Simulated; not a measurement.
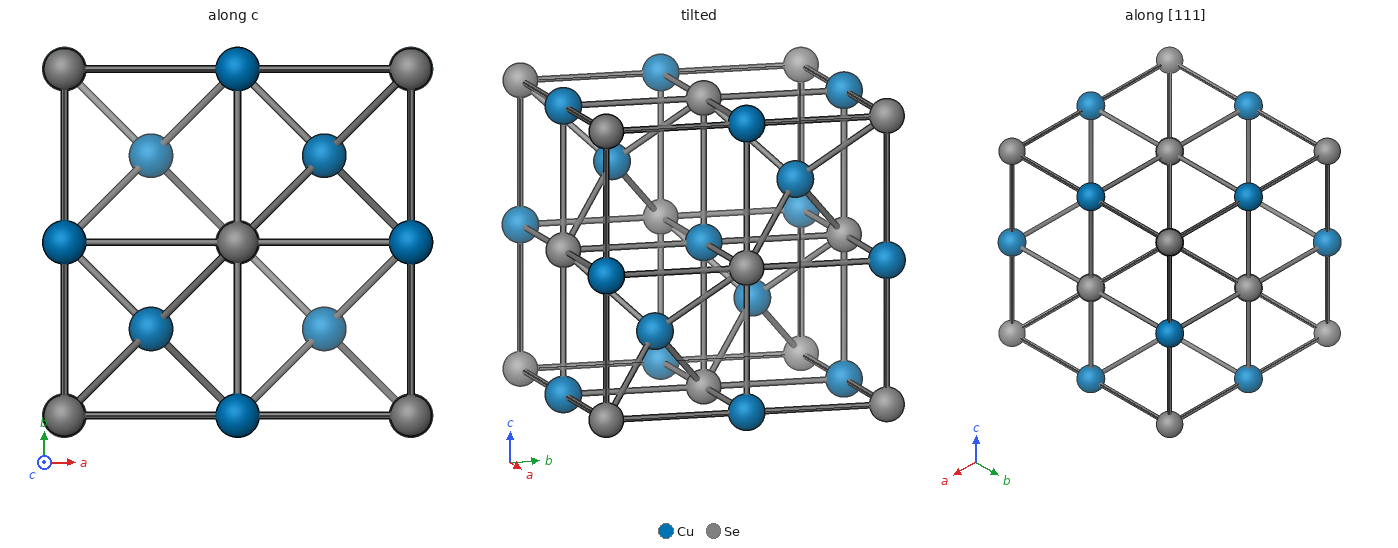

Crystal structure, ball-and-stick style, seen along the c axis, slightly off an axis and along [111]. The box is the conventional unit cell; atoms on or close to its faces, edges and corners are drawn wherever they repeat.

Unit-cell dimensions: a = 5.739 Å, b = 5.739 Å, c = 5.739 Å, α = 90.00°, β = 90.00°, γ = 90.00°.

Find the formula by counting the atoms in the cell.

Answer. Cu₂Se. The cell holds 8 Cu, 4 Se, counting shared atoms by their share.

Which Bravais lattice does it have?

Answer. Face-centred cubic.

Which of the 230 space groups is it?

Answer. F-43m (No. 216), with Cu on 4d, Cu on 4b and Se on 4a.

How do the bonded atoms link up through the crystal?

Answer. The bonds build a three-dimensional framework.

Its origin is a structure as deposited in the Crystallography Open Database. Earlier steps of the study may have refined or changed the cell and positions. A calculation with the program used it as input.

Timing: the HSE06 single point behind this (3 atoms in its input) took 2 min of wall time on 2 threads of Arm Neoverse V1. Launch command: `dft run input.yaml --threads 2 --pin off --max-ram 2211MiB --backend cpu --events-out ev --progress --plain --runs-dir out`. The host was shared, and the program was a development build.
